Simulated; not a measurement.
W3N4

Input file:

```
crystal:
  lattice:
    - [4.122, 0.0, 0.0]
    - [0.0, 4.122, 0.0]
    - [0.0, 0.0, 4.122]
  atoms:
    - { symbol: W, position: [0.5, 0.5, 0.0] }
    - { symbol: W, position: [0.0, 0.5, 0.5] }
    - { symbol: W, position: [0.5, 0.0, 0.5] }
    - { symbol: "N", position: [0.5, 0.5, 0.5] }
    - { symbol: "N", position: [0.5, 0.0, 0.0] }
    - { symbol: "N", position: [0.0, 0.5, 0.0] }
    - { symbol: "N", position: [0.0, 0.0, 0.5] }
basis:
  ecutwfc: 600
kpoints:
  mp_grid: { grid: [10, 10, 10] }
hamiltonian:
  xc: pbe
scf:
  occupations: { method: gaussian, width: 0.1 }
output:
  forces: true
  stress: true
  eigenvalues: true
  write_density: true
  write_potential: true
  elf: true
  volumetric_format: npy
```

Launched as:

```sh
dft run input.yaml --threads 2 --pin off --max-ram 5120MiB --backend cpu --events-out ev --progress --plain --runs-dir out
```

Below, planes, directions and counts refer to the conventional cell (a = 4.12 Å, b = 4.12 Å, c = 4.12 Å, α = 90.00°, β = 90.00°, γ = 90.00°).

Space group Pm-3m; computed pressure about 27 GPa in this cell.

Theory: DFT PBE, scalar-relativistic, plane waves, PAW.

### Predict the valence pseudo-density and electron localisation function between the atoms.

W–N (2.06 Å): ρ is about 0.76 e/Å³ halfway; the ELF peaks at about 0.80 in the valence shell of N, 0.6 Å from its nucleus, and is about 0.20 at the midpoint.
W–W (2.91 Å): ρ is about 0.33 e/Å³ halfway; the ELF is about 0.25 at the midpoint; no shared electron pair shows on this line.

### Does the calculation give a band gap?

It has no gap at the Fermi level in this calculation; for some compounds with open d or f shells that is a failure of the functional, or of the magnetic order tried, and not a property.

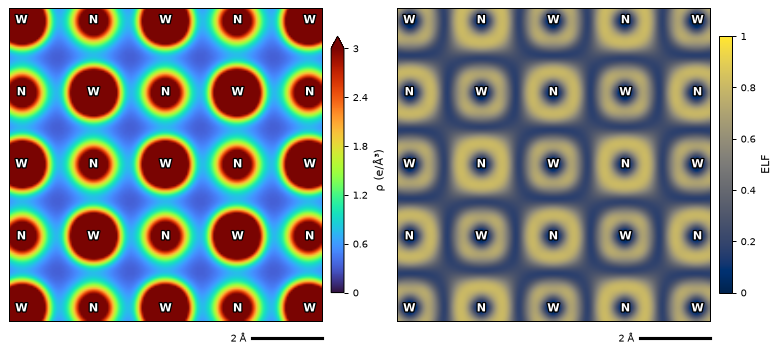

Computed valence pseudo-density and electron localisation function on the (100) plane of the conventional cell, in this order. 

In a PAW calculation such maps are meaningful between the atoms, not at the nuclei.

Time and hardware: the PBE single point behind this (7 atoms in its input) needed 16 s of wall time on 2 threads of Intel Xeon at 2.5 GHz (Skylake/Cascade Lake), with a peak memory of 0.52 GiB. The host was shared, and the program was a development build.
